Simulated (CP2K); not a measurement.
System: wurtzite ZnO, space group P6_3mc, 4 atoms in the cell; unstrained, a = 3.249 Å, c = 5.206 Å (hexagonal axes). The cell is strained along z by the value listed, with the other lengths fixed. The atoms keep their fractional positions. Method: PBE, POTENTIAL_UZH Zn GTH-PBE-q12, O GTH-PBE-q6; TZVP-MOLOPT-PBE-GTH basis, no spin polarisation, no spin-orbit coupling, 9×9×5 k mesh (CP2K 2026.2).

At 0 % the lowest conduction level lies 0.80 eV (Γ) above the valence top at Γ.

**How does this level move from −4 % to +6 %?**

Γ falls by 0.29 eV.

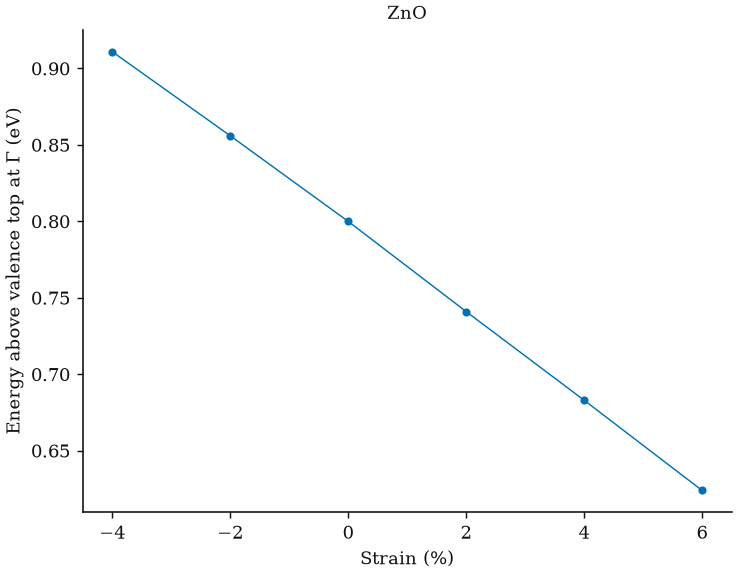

Lowest conduction level at Γ, counted from the valence-band top at Γ.

| strain | Γ (eV) | gap on the mesh (eV) |
| --- | --- | --- |
| −4 % | 0.91 | 0.91 |
| −2 % | 0.86 | 0.86 |
| 0 % | 0.80 | 0.80 |
| +2 % | 0.74 | 0.74 |
| +4 % | 0.68 | 0.68 |
| +6 % | 0.62 | 0.62 |

The basis of atomic orbitals isn't converged, which shifts gaps and empty levels. LDA, GGA and most meta-GGA functionals understate gaps.

Time and hardware: 6 timed runs behind this (PBE band structure; inputs of 4 atoms) needed 98 s to 1.8 min of wall time each (median 1.7 min), on one thread of Intel Xeon 6975P-C (Granite Rapids). Launch command: `OMP_NUM_THREADS=1 cp2k.psmp -i zno_bands.inp -o zno_bands.out`. The hosts were shared, so the times are rough.
